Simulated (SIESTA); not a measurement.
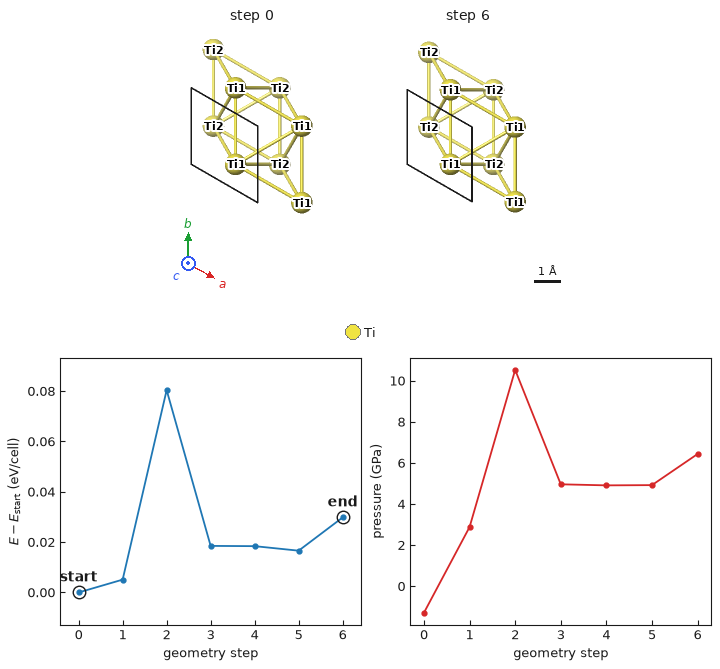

First and last geometry of a relaxation of a crystal of Ti (set up in P6_3/mmc), with the history of the run. A ball-and-stick model of the cell of the calculation, repeated 2 × 2 × 1 with one cell outlined, seen along the c axis.

The run lets cell and atoms move.

Computed with Kohn-Sham DFT of a periodic cell, PBE, PseudoDojo 0.4 standard, converted to PSML in SIESTA.

Input
```
SystemName                      Titanium
SystemLabel                     Ti
NumberOfSpecies                 1
NumberOfAtoms                   2
%block ChemicalSpeciesLabel
  1  22 Ti
%endblock ChemicalSpeciesLabel

LatticeConstant                 1.0 Ang
%block LatticeVectors
     2.9500000000     0.0000000000     0.0000000000
    -1.4750000000     2.5547749412     0.0000000000
     0.0000000000     0.0000000000     4.6800000000
%endblock LatticeVectors
AtomicCoordinatesFormat         Ang
%block AtomicCoordinatesAndAtomicSpecies
     1.4750000001     0.8515916470     3.5100000000  1
    -0.0000000001     1.7031832942     1.1700000000  1
%endblock AtomicCoordinatesAndAtomicSpecies

%block kgrid.MonkhorstPack
    7   0   0  0.0
    0   7   0  0.0
    0   0   4  0.0
%endblock kgrid.MonkhorstPack
XC.Functional                   GGA
XC.Authors                      PBE
PAO.BasisSize                   DZP
PAO.EnergyShift                 0.003 Ry
Mesh.Cutoff                     800 Ry
OccupationFunction              FD
ElectronicTemperature           0.05 eV
MaxSCFIterations                120
SCF.MustConverge                false
SCF.Mixer.Method                Pulay
SCF.Mixer.Weight                0.25
SCF.Mixer.History               8
SCF.DM.Tolerance                5.0e-05
SCF.H.Tolerance                 1.0e-03 eV
WriteForces                     true
Charge.Mulliken                 end
MD.TypeOfRun                    CG
MD.Steps                        40
MD.MaxForceTol                  0.04 eV/Ang
MD.MaxDispl                     0.1 Ang
WriteCoorStep                   true
AtomCoorFormatOut               Fractional
MD.VariableCell                 true
MD.MaxStressTol                 0.1 GPa
Target.Pressure                 5 GPa
%block PAO.Basis
  Ti 5
  n=3 0 2
    3.144 0.000
  n=4 0 2
    8.756 0.000
  n=3 1 2
    3.568 0.000
  n=4 1 1
    8.756
  n=3 2 2
    6.267 0.000
%endblock PAO.Basis
```

Command:
```bash
siesta < Ti.fdf > Ti.out 2>&1
```

**Did the run converge, and what did it change?**

The run was cut off at its time limit before it had confirmed the relaxation, so the last structure need not be the relaxed one. No atom moves by more than 0.005 Å relative to the cell. Cell: a = b 2.950 → 2.877 Å (−2.5 %), c 4.680 → 4.623 Å (−1.2 %). Volume −6.0 %. Among the contacts that change: Ti1–Ti1 2.950 → 2.877 Å, Ti1–Ti2 2.894 → 2.847 Å. The space group stays P6_3/mmc (No. 194). The energy rises by 29.8 meV per cell of the calculation in 6 geometry steps. With the target pressure of 5 GPa, the enthalpy E + pV changes by −36.7 meV per cell of the calculation. Pressure: −1.29 GPa at the start and 6.43 GPa at the end.

| step | E − E(0), meV/atom | pressure, GPa | volume, Å³/atom |
| --- | --- | --- | --- |
| 0 | 0.00 | -1.29 | 17.636 |
| 1 | 2.55 | 2.88 | 17.035 |
| 2 | 40.20 | 10.53 | 16.102 |
| 3 | 9.25 | 4.96 | 16.755 |
| 4 | 9.20 | 4.91 | 16.762 |
| 5 | 8.30 | 4.92 | 16.758 |
| 6 | 14.90 | 6.43 | 16.570 |

Time and hardware: the PBE cell relaxation behind this (2 atoms in its input) was stopped at its time limit after 19 min of wall time on one thread of AMD EPYC 7571. The host was shared, so the time is rough.
